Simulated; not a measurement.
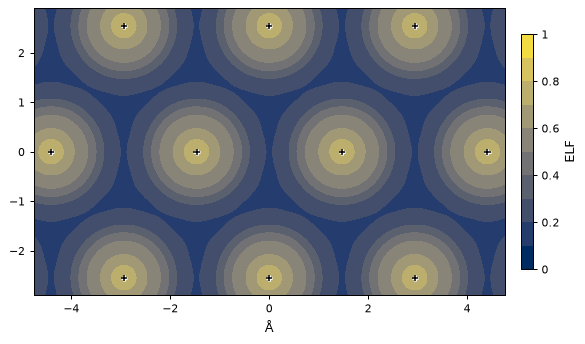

The ELF on a plane through atoms (crosses mark nuclei in the plane).

These are results of an electronic-structure code, DFT PBE, scalar-relativistic, plane waves, PAW, not measurements.

Candidates:
A. Ti8C8O (cell with a defect), a = 6.13 Å, b = 6.13 Å, c = 6.13 Å, α = 60.00°, β = 60.00°, γ = 60.00°. Computed without spin polarisation.
B. GaN, a = 3.22 Å, b = 3.22 Å, c = 5.24 Å, α = 90.00°, β = 90.00°, γ = 120.00°. Space group P6₃mc; a cell that goes back to a database of computed crystals (as listed there, or changed since), not necessarily the ambient phase.
C. Au, a = 2.94 Å, b = 2.94 Å, c = 5.09 Å, α = 73.22°, β = 73.22°, γ = 60.00°. Space group Fm-3m.

### Which system is this?

Candidate C: Au on the (001) plane of the calculation cell, which holds Au. Au–Au (2.94 Å): the ELF is about 0.20 at the midpoint; no localised pair shows between them.

Cost: 3 timed runs behind this (inputs of 2 to 17 atoms) took 26 to 89 s of wall time each, on 1 to 4 threads of various Arm Neoverse and Intel Xeon processors. The hosts were shared, and the program was a development build.
